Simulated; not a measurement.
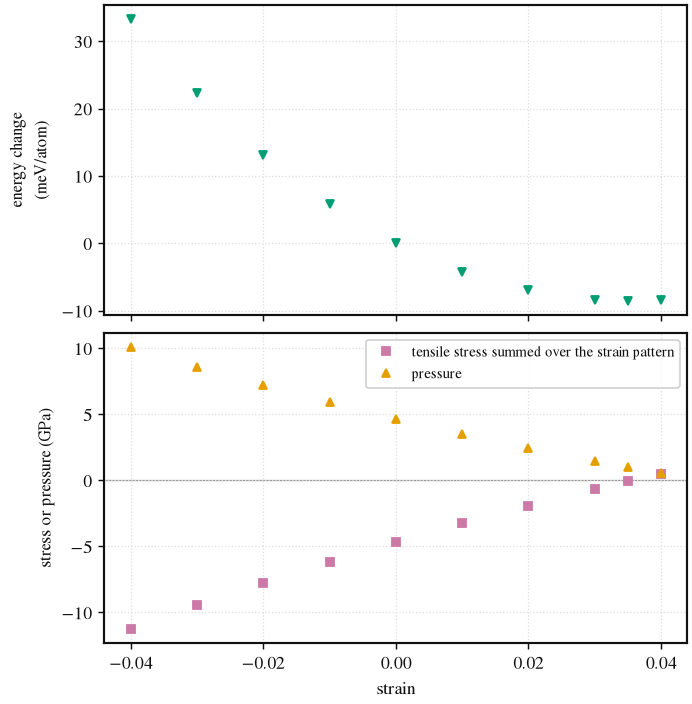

The plot gives the computed energy change, tensile stress summed over the strain pattern and pressure against strain for Ag, space group Fm-3m (No. 225).

Cell as given: a = 2.889 Å, b = 2.889 Å, c = 2.889 Å, α = 60.00°, β = 60.00°, γ = 60.00°; 1 atom.

Method: homogeneous strain of a crystal along one Voigt pattern with engineering shear, fractional coordinates fixed, by plane-wave density functional theory with PAW datasets, free energies less that of the undisturbed cell, pressure positive in compression; scalar-relativistic. Level: PBE, no spin polarisation.

- wave cutoff: 420 eV
- k mesh: 20×20×20
- occupations: Gaussian
- smearing width: 0.15 eV
- k shift: (0, 0, 0) (mesh steps)
- start: as given
- strain pattern: (1, 0, 0, 0, 0, 0) (xx yy zz yz xz xy with engineering shear)

The numbers behind the figure:

| strain | energy change (meV/atom) | tensile stress summed over the strain pattern (GPa) | pressure (GPa) |
| --- | --- | --- | --- |
| −0.040 | 33.27 | −11.2 | 10.108 |
| −0.030 | 22.29 | −9.4 | 8.611 |
| −0.020 | 13.16 | −7.7 | 7.210 |
| −0.010 | 5.77 | −6.2 | 5.899 |
| 0.000 | 0.00 | −4.7 | 4.676 |
| 0.010 | −4.22 | −3.3 | 3.536 |
| 0.020 | −6.98 | −1.9 | 2.474 |
| 0.030 | −8.36 | −0.7 | 1.485 |
| 0.035 | −8.56 | −0.1 | 1.016 |
| 0.040 | −8.44 | 0.5 | 0.564 |

Note: reference crystal is not relaxed.

Time and hardware: 10 of the runs behind this (PBE single point) took 6.7 to 11 s of wall time each (median 7.9 s), on one thread of Arm Neoverse N1 or Arm Neoverse V1. Launch command: `dft run input.yaml --threads 1 --pin off --max-ram 2560MiB --backend cpu --events-out ev --progress --plain --runs-dir out`. The hosts were shared with other jobs. The program was a development build.
